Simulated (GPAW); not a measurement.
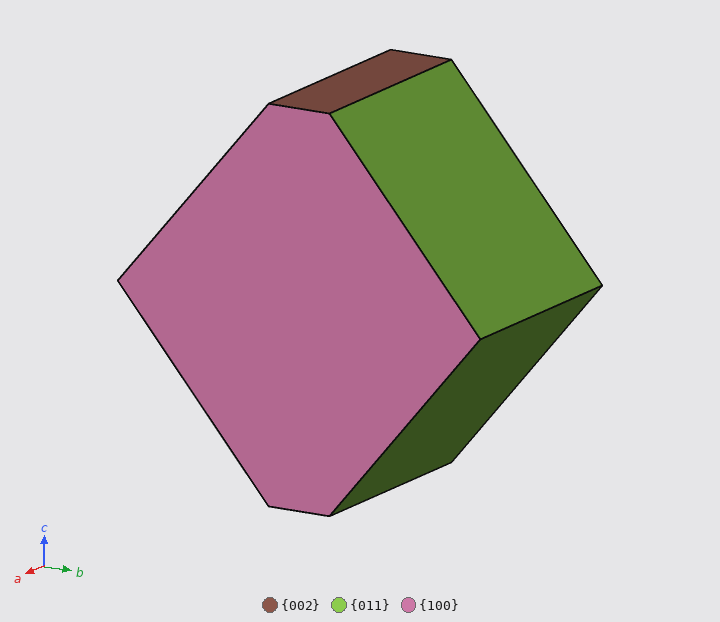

TiSi, space group Amm2 (No. 38), a = 3.799 Å, b = 3.613 Å, c = 4.279 Å, α = 90.00°, β = 90.00°, γ = 90.00°. Crystal habit computed by the BFDH rule (growth rate of a face proportional to 1/d, systematic absences taken into account). This is a geometric estimate, not an energy calculation. Origin: a cell listed in the Materials Project, as set up for an electronic-structure calculation. Forms under 0.4 % of the area are left out. Forms are taken in the Laue class: a face and its opposite count as one form.

Which form makes up most of the surface, and how much?

{011}, with 4 faces and about 52 % of the area; its spacing is d = 2.761 Å.

Why is the form written {002} rather than {001}?

The reflection 001 is extinguished by the lattice centring of Amm2: equivalent layers repeat every d/2 = 2.139 Å, and the rule uses that shorter spacing.

How many faces does the whole crystal have, by form?

8 faces: 4 of {011}, 2 of {100} and 2 of {002}.

List the forms with their spacings and shares.

```json
{"form": "{011}", "faces": "4", "d (Å)": "2.761", "share of area (%)": "51.7"}
{"form": "{100}", "faces": "2", "d (Å)": "3.799", "share of area (%)": "41.6"}
{"form": "{002}", "faces": "2", "d (Å)": "2.139", "share of area (%)": "6.7"}
```

The PBE single point behind this (2 atoms in its input) took 28 s (wall time) on one thread of Arm Neoverse V2. The host was shared with other jobs.
